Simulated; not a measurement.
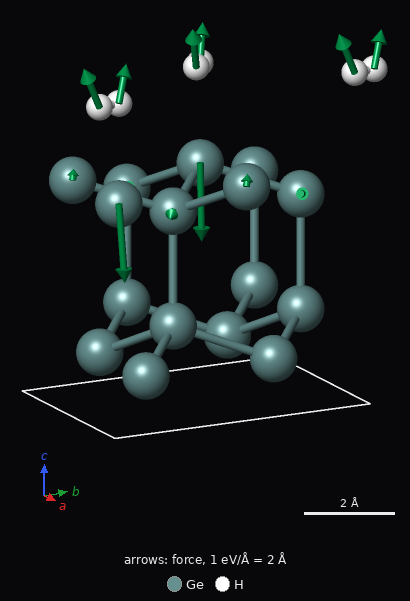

Starting geometry of a slab of composition Ge$_{4}$H (cut from the Fd-3m phase) with the computed forces as green arrows. A ball-and-stick model of the cell of the calculation, outlined in the plane, without the vacuum (origin shifted), seen slightly off an axis.

Case: 2 H2 a cell, flat, over a top Ge site. The slab is the (1 1 1) face of Ge with H2 on it. 8 atoms are held fixed.

The calculation used DFT PBE+D3(BJ), scalar-relativistic, plane waves, PAW.

The input:
```yaml
crystal:
  lattice:
    - [8.0601468099, 0.0, 0.0]
    - [-4.0300734049, 6.9802918956, 0.0]
    - [0.0, 0.0, 22.113176445]
  atoms:
    - { symbol: Ge, position: [0.6666666667, 0.3333333333, 0.3617752528] }
    - { symbol: Ge, position: [0.6666666667, 0.8333333333, 0.3617752528] }
    - { symbol: Ge, position: [0.1666666667, 0.3333333333, 0.3617752528] }
    - { symbol: Ge, position: [0.1666666667, 0.8333333333, 0.3617752528] }
    - { symbol: Ge, position: [0.5, 0.5, 0.3989763891] }
    - { symbol: Ge, position: [0.5, 0.0, 0.3989763891] }
    - { symbol: Ge, position: [0.0, 0.5, 0.3989763891] }
    - { symbol: Ge, position: [0.0, 0.0, 0.3989763891] }
    - { symbol: Ge, position: [0.0, 0.5, 0.5161938888] }
    - { symbol: Ge, position: [0.0, 0.0, 0.5161938888] }
    - { symbol: Ge, position: [0.5, 0.5, 0.5161938888] }
    - { symbol: Ge, position: [0.5, 0.0, 0.5161938888] }
    - { symbol: Ge, position: [0.8333333333, 0.6666666667, 0.5514194774] }
    - { symbol: Ge, position: [0.8333333333, 0.1666666667, 0.5514194774] }
    - { symbol: Ge, position: [0.3333333333, 0.6666666667, 0.5514194774] }
    - { symbol: Ge, position: [0.3333333333, 0.1666666667, 0.5514194774] }
    - { symbol: H, position: [0.8333333333, 0.6666666667, 0.6540732054] }
    - { symbol: H, position: [0.8513463042, 0.5839399838, 0.6540732054] }
    - { symbol: H, position: [1.3333333333, 1.1666666667, 0.6540732054] }
    - { symbol: H, position: [1.3999240356, 1.126937479, 0.6540732054] }
basis:
  ecutwfc: 420
kpoints:
  mp_grid: { grid: [3, 3, 1] }
hamiltonian:
  xc: pbe
  dispersion: d3bj
scf:
  occupations: { method: gaussian, width: 0.1 }
output:
  forces: true
  eigenvalues: true
  write_density: true
  write_potential: true
  elf: true
  volumetric_format: npy
relax:
  adjacent_minimum: "off"
  f_tol: 0.04
  max_steps: 100
  constraints: [{ sites: [0, 1, 2, 3, 4, 5, 6, 7] }]
efield:
  axis: 3
  dipole_correction: true
  ramp_width: 0.04
```

Run as
```bash
dft run input.yaml --threads 4 --pin off --max-ram 10240MiB --backend cpu --events-out ev --progress --plain --runs-dir out
```

> Is this structure relaxed? If not, where do the atoms go?

It isn't relaxed: the largest force vector, on Ge atoms, is 0.91 eV/Å. The final displacements follow the starting forces only in part (cosine between the two patterns 0.41). The largest moves, 1.43 Å, are those of H18 and H20. H20 goes at 13° to the normal (+c side). Largest moves by element: H 1.43 Å, Ge 0.07 Å. The cell stays as it was. Some distances before and after: Ge5–Ge11 2.592 → 2.599 Å. The energy falls by 0.709 eV per cell of the calculation in 14 accepted moves (21 points after the start). Largest force component left free by the constraints: 0.91 eV/Å at the start, 0.021 eV/Å at the end. The line search rejected the trial steps at points 8, 14, 15, 16 of the run, counted from 0. 3 steps only repeated the SCF at the same geometry. The forces were under the threshold at step 6 (counted from 0), but the run went on from there. The run took 10 min on 4 threads of Arm Neoverse V2, on a shared host, peak memory 3.4 GiB.

Limits of the set-up: the periodic images lie only 8.1 Å apart, so the values are limited by the cell's size.
